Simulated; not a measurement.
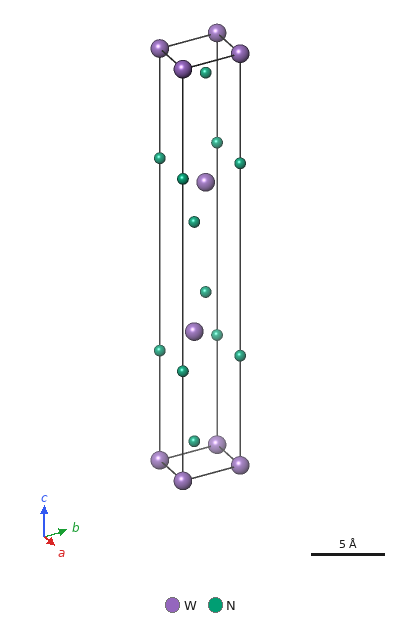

The structure as given in the input (ball-and-stick view of the cell 3 times as large as that of the calculation, set on its symmetry axes, seen slightly off an axis).

**Single-point calculation, with input and output: WN$_{2}$**

- system: WN$_{2}$ (R-3m, 3 atoms in the cell)
- method: DFT, PBE, dispersion d3bj, plane waves, PAW

The structure derives from an entry of the Crystallography Open Database. The run did not end well.

**Input file**
```yaml
crystal:
  lattice:
    - [2.8489842, 1.6448618, 9.7853983]
    - [-2.8489842, 1.6448618, 9.7853983]
    - [0.0, -3.28972359, 9.7853983]
  atoms:
    - { symbol: W, position: [0.0, 0.0, 0.0] }
    - { symbol: "N", position: [0.2663682913, 0.2663682913, 0.2663682913] }
    - { symbol: "N", position: [0.7336317087, 0.7336317087, 0.7336317087] }
basis:
  ecutwfc: 420
kpoints:
  mp_grid: { grid: [15, 15, 15] }
hamiltonian:
  xc: pbe
  dispersion: d3bj
scf:
  occupations: { method: gaussian, width: 0.01 }
  max_iter: 50
output:
  forces: true
  eigenvalues: true
  stress: true
```

Run as:
```bash
dft run input.yaml --threads 1 --pin off --max-ram 2560MiB --backend cpu --events-out ev --progress --plain --runs-dir out
```

**What the program printed**
```
basis.fft_grid_basis auto: the FFT boxes are laid along the combinations [[1, 0, -1], [0, 1, -1], [0, 0, 1]] of the cell's own vectors, 5.698, 5.698 and 10.324 Å long. The dense box has 40×40×72 points. Along the cell's own vectors, as sized, it would have 72×72×72, 3.24 times as many. Of the 12 symmetry operations that the crystal satisfies within crystal.symmetry.tolerance (time reversal apart; of a slab, those that keep its plane) the dense box along the cell's own vectors carries 12, and the one as laid loses 8 of those. basis.fft_grid_basis: typed keeps the cell's own vectors: state it where this run's energies or levels are differenced outside the engine with another run's, or held beside a run that keeps those vectors.
Engine: dft, x86_64-unknown-linux-gnu
Pseudopotentials: kind: paw
Pseudopotential: W, paw, valence charge 14, recommended cutoff 420 eV (normal), W.paw
Pseudopotential: N, paw, valence charge 5, recommended cutoff 420 eV (normal), N.paw
Functional definition: PBE
  parameter kappa = 0.804
  parameter beta = 0.06672455060314922
  exchange = pbe_x(kappa = kappa, mu = beta*pi^2/3)
  correlation = pbe_c(beta = beta)
Crystal: 3 atoms, lattice volume = 275.137 Å³
Basis set: ecut = 420 eV, 5391 PW (Γ), FFT grids on a1−a3, a2−a3, a3, exchange–correlation on 80×80×144 points (8 copies of the dense FFT grid, shifted against one another)
Bands: 16, of which v1, the nominal top of the filled ones, is band 12 counted from 1 (11 counted from 0)
Symmetry: 12 space group operations
Space group: R-3m (ITA 166), of the structure as read, at distance tolerance 6.5e-5 Å
k-points: 344 of 3375
Non-local potential: W, projectors of the file, l = 0: 3, l = 1: 2, l = 2: 2, l = 3: 1
Non-local potential: N, projectors of the file, l = 0: 2, l = 1: 2, l = 2: 1
PAW form: soft (Blöchl's): semilocal exchange-correlation on the pseudo side does not see the compensation charge
PAW one-centre angular grid: W, 590 points (default); XC on 64 Gauss nodes
PAW one-centre angular grid: N, 110 points (default); XC on 64 Gauss nodes
Initial density: superposition of atomic densities (neutral atoms: chi_scale 0, normalization atom), corrected by the library's trained network
Initial wavefunctions: pseudopotential atomic-orbital guess
Functional: x = pbe(κ = 0.804, μ = 0.2195149727645171), c = pbe(β = 0.06672455060314922)
SCF iter   1: F=—  HF=-11129.384300 eV  |F-HF|=—  |Δ(HF+E_count)|=         —  Δρ=9.95e-2  dr2=8.46e1  ethr=1.77e-3  ⟨swp⟩=5.2  Hψ=25426  notcnv=0
preconditioner: auto → Resta (q_TF=auto, 1.817 Å⁻¹)  ε∞=8.4  [insulator: Δε(μ)=0.041 eV  Ē_g=3.296 eV  σ=0.010 eV  W_gap=1.00  n_scr=28 (ndim 8)  ℏωp=9.0 eV  f_vac=0.475  D(μ)=0.16/eV (n_scr^D=0)  ε∞_Penn≈8.4  vacuum switching on, ρ_ref=7.9e-4 e/Å³]
SCF iter   2: F=—  HF=-11183.077121 eV  |F-HF|=—  |Δ(HF+E_count)|=    5.37e1  Δρ=2.14e-1  dr2=2.71e2  ethr=1.77e-3  ⟨swp⟩=6.1  Hψ=20401  notcnv=0  defer=1  recentre
SCF iter   3: F=—  HF=-11142.282428 eV  |F-HF|=—  |Δ(HF+E_count)|=    4.08e1  Δρ=1.45e-1  dr2=1.64e2  ethr=1.77e-3  ⟨swp⟩=5.5  Hψ=22125  notcnv=0  defer=20
SCF iter   4: F=—  HF=-11132.383594 eV  |F-HF|=—  |Δ(HF+E_count)|=    9.90e0  Δρ=1.08e-1  dr2=9.67e1  ethr=1.77e-3  ⟨swp⟩=6.2  Hψ=18787  notcnv=0  defer=16
SCF iter   5: F=—  HF=-11129.718148 eV  |F-HF|=—  |Δ(HF+E_count)|=    2.67e0  Δρ=7.66e-2  dr2=4.88e1  ethr=1.77e-3  ⟨swp⟩=6.0  Hψ=19419  notcnv=0  defer=30
SCF iter   6: F=—  HF=-11129.189807 eV  |F-HF|=—  |Δ(HF+E_count)|=   5.28e-1  Δρ=6.05e-2  dr2=3.02e1  ethr=1.77e-3  ⟨swp⟩=3.0  Hψ=10031  notcnv=0  defer=3
SCF iter   7: F=—  HF=-11129.161747 eV  |F-HF|=—  |Δ(HF+E_count)|=   2.81e-2  Δρ=5.87e-2  dr2=2.86e1  ethr=1.77e-3  ⟨swp⟩=1.4  Hψ=6974  notcnv=0  defer=1
SCF iter   8: F=—  HF=-11129.050129 eV  |F-HF|=—  |Δ(HF+E_count)|=   1.12e-1  Δρ=5.42e-2  dr2=2.46e1  ethr=1.77e-3  ⟨swp⟩=2.1  Hψ=6784  notcnv=0  defer=11
SCF iter   9: F=—  HF=-11129.033463 eV  |F-HF|=—  |Δ(HF+E_count)|=   1.67e-2  Δρ=5.32e-2  dr2=2.36e1  ethr=1.77e-3  ⟨swp⟩=1.2  Hψ=6379  notcnv=0
SCF iter  10: F=—  HF=-11128.844921 eV  |F-HF|=—  |Δ(HF+E_count)|=   1.89e-1  Δρ=2.72e-2  dr2=5.95e0  ethr=1.77e-3  ⟨swp⟩=2.4  Hψ=8395  notcnv=0  defer=2
SCF iter  11: F=—  HF=-11130.285804 eV  |F-HF|=—  |Δ(HF+E_count)|=    1.44e0  Δρ=1.30e-1  dr2=1.41e2  ethr=1.77e-3  ⟨swp⟩=3.8  Hψ=15988  notcnv=0  recentre
SCF iter  12: F=—  HF=-11128.825378 eV  |F-HF|=—  |Δ(HF+E_count)|=    1.46e0  Δρ=2.04e-2  dr2=3.12e0  ethr=1.77e-3  ⟨swp⟩=3.0  Hψ=10859  notcnv=0
```

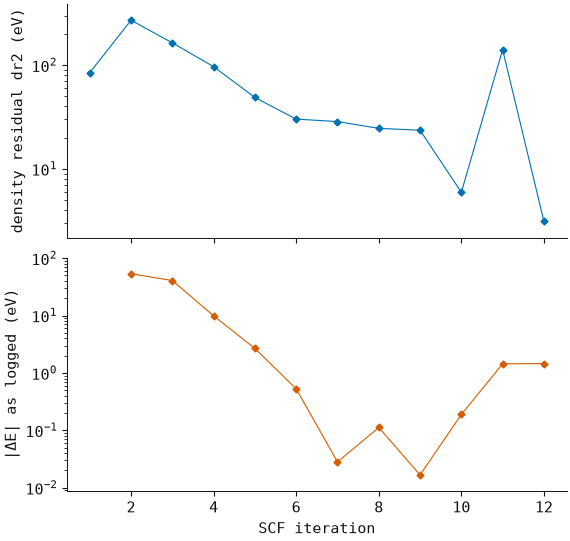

Convergence of the self-consistent field: density residual dr2 and size of the energy change against the SCF iteration. The run ended after 12 iterations.

**What the run reported**

```csv
quantity,value
outcome,stopped at the time limit
space group (tolerance 0.01 Å),R-3m (166)
hardware,"1 thread of Intel Xeon (Granite Rapids), 160 GiB of memory available, shared host"
wall time,45 s
peak memory,1.4 GiB
```

This input holds a deliberate fault: a lattice typed in bohr (`crystal.lattice`). Numbers in bohr are read as ångström, so the cell is 1.89 times too large and the atoms hardly bond. The run was cut off by its time limit, so the output is incomplete.
